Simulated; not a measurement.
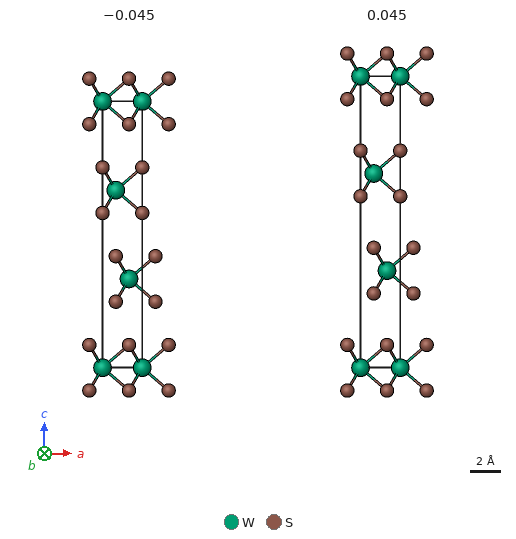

Crystalline WS2 (set up in R3m), under strain along c alone (the other axes held, atoms relaxed), with energies (extrapolated to zero smearing) counted from the relaxed crystal, which is the row at zero. The picture shows the first and the last member. Style: ball-and-stick. Shown: the cell of the calculation, along the b axis.

Computed with an electronic-structure code: DFT PBEsol, scalar-relativistic, plane waves, PAW. Settings: plane-wave cutoff 420 eV; k-point mesh 12 × 12 × 2; occupations gaussian; smearing width 0.02 eV; no spin polarisation; atoms relaxed in a fixed cell; force threshold 0.008 eV/Å.

```json
{"strain": "−0.045", "energy (meV/atom)": "2.51", "a (Å)": "3.147", "c (Å)": "18.293", "band gap (eV)": "0.91"}
{"strain": "−0.03", "energy (meV/atom)": "0.94", "a (Å)": "3.147", "c (Å)": "18.580", "band gap (eV)": "1.00"}
{"strain": "−0.015", "energy (meV/atom)": "?", "a (Å)": "?", "c (Å)": "?", "band gap (eV)": "?"}
{"strain": "0.0", "energy (meV/atom)": "0.00", "a (Å)": "3.147", "c (Å)": "19.155", "band gap (eV)": "1.15"}
{"strain": "0.015", "energy (meV/atom)": "0.20", "a (Å)": "3.147", "c (Å)": "19.442", "band gap (eV)": "1.23"}
{"strain": "0.03", "energy (meV/atom)": "0.63", "a (Å)": "3.147", "c (Å)": "19.730", "band gap (eV)": "1.30"}
{"strain": "0.045", "energy (meV/atom)": "1.19", "a (Å)": "3.147", "c (Å)": "20.017", "band gap (eV)": "1.36"}
```

Fill in the missing row.

A parabola through three neighbouring rows (−0.045, −0.03, 0.0) gives, with Lagrange weights, (−0.3333)(2.51) + (1.0000)(0.94) + (0.3333)(0.00) = 0.10 meV/atom. The calculation gives 0.18 meV/atom (a = 3.147 Å, c = 18.868 Å). The estimate is 0.08 meV/atom too low. For the gap a parabola through the rows −0.045, −0.03, 0.0 gives 1.08 eV, and the calculation 1.08 eV (semilocal gaps, lower than measured ones as a rule).

The whole series:

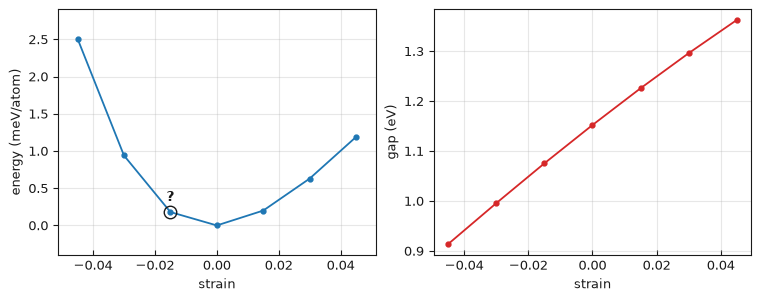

Whether another phase lies lower wasn't checked.

Limits of the set-up: without a dispersion correction the spacing of layers or molecules that only dispersion holds together is unreliable.

Wall-clock times with 9 atoms in the input, where recorded: PBEsol single point, 25 s on one thread of Intel Xeon Platinum 8488C (Sapphire Rapids); PBEsol relaxation (6 runs), 73 to 84 s each on one thread of Arm Neoverse V2. Launch command: `dft run input.yaml --threads 1 --pin off --max-ram 2560MiB --backend cpu --events-out ev --progress --plain --runs-dir out`. The times give a sense of scale, and aren't a controlled comparison. The hosts were shared, so the times are rough. The program was a development build.
